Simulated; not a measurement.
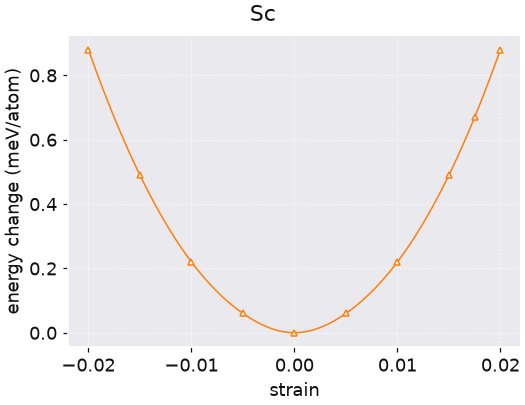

The figure shows the energy change against strain for Sc, space group I4/mmm (No. 139).

Cell as given: a = 3.210 Å, b = 3.210 Å, c = 3.210 Å, α = 106.64°, β = 106.64°, γ = 115.29°; 1 atom.

Calculation: homogeneous strain of a crystal along one Voigt pattern with engineering shear, fractional coordinates fixed, by plane-wave density functional theory with PAW datasets, free energies less that of the undisturbed cell; scalar-relativistic. Level: PBE, no spin polarisation.

wave cutoff 420 eV; k mesh 18×18×18; occupations Gaussian; smearing width 0.15 eV; k shift (0, 0, 0) (mesh steps); start as given; strain pattern (0, 0, 0, 0, 1, 0) (xx yy zz yz xz xy with engineering shear).

The points at strain −0.015, −0.005, 0.01 and 0.02 follow from computed ones by symmetry.

Tabulate the plotted points.

```tsv
strain	energy change (meV/atom)
-0.0200	0.88
-0.0150	0.49
-0.0100	0.22
-0.0050	0.06
0.0000	0.00
0.0050	0.06
0.0100	0.22
0.0150	0.49
0.0175	0.67
0.0200	0.88
```

Caveats: reference crystal is not relaxed.

Time and hardware: 6 of the runs behind this (PBE single point) took 6.1 to 21 s of wall time each (median 20 s), on one thread (processor not recorded). The program was a development build.
